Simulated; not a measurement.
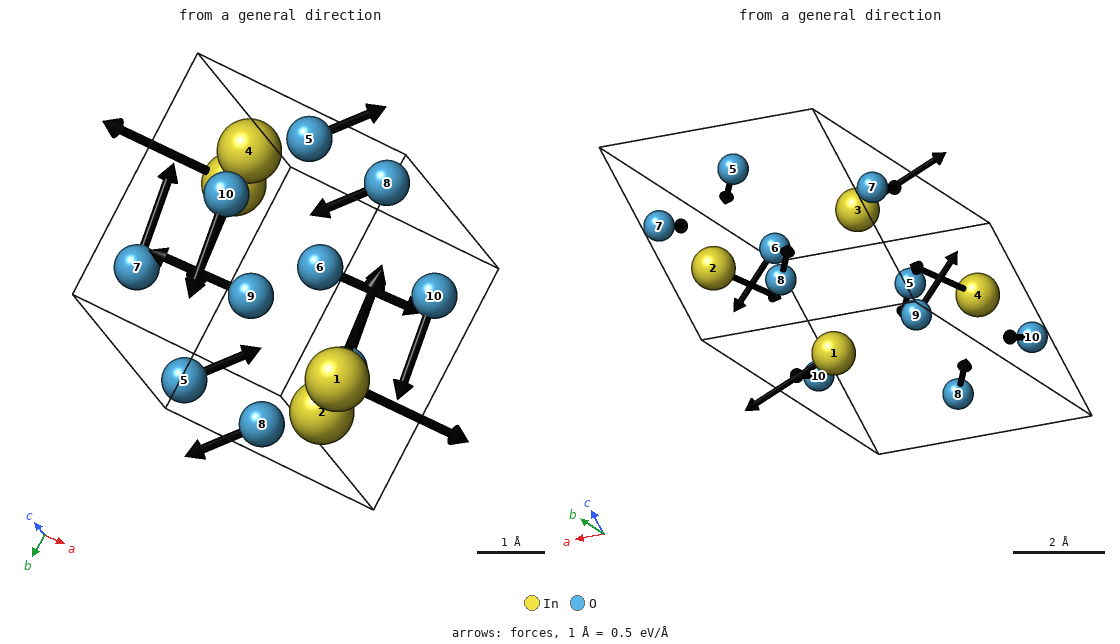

The figure gives a spheres-only picture of the atoms, viewed from two general directions. Atoms at the boundary of the cell (the run's own, in a reduced setting) (the box) are drawn once for each face, edge or corner they touch. The arrows are the computed forces on the atoms.

System: In2O3. The numbers come from DFT r2SCAN, scalar-relativistic, plane waves, PAW, using a basis cut at 500 eV, k-points about 0.25 Å⁻¹ apart, Gaussian smearing of 0.05 eV, no spin polarisation.

Is the structure at a minimum of the energy?

No. The atoms still feel forces of up to about 0.99 eV/Å, far above a usual threshold of 0.01 to 0.03 eV/Å.

Which atom has the biggest force on it?

All In atoms, about 0.99 eV/Å.

The initial geometry was a structure as deposited in the Crystallography Open Database. The cell was then strained or its atoms displaced on purpose. The program was used for an electronic-structure calculation on it.

The r2SCAN single point behind this (10 atoms in its input) took 17 s of wall time on 2 threads of Intel Xeon Platinum 8488C (Sapphire Rapids), with a peak memory of 1.1 GiB. The host was shared with other jobs. The program was a development build.
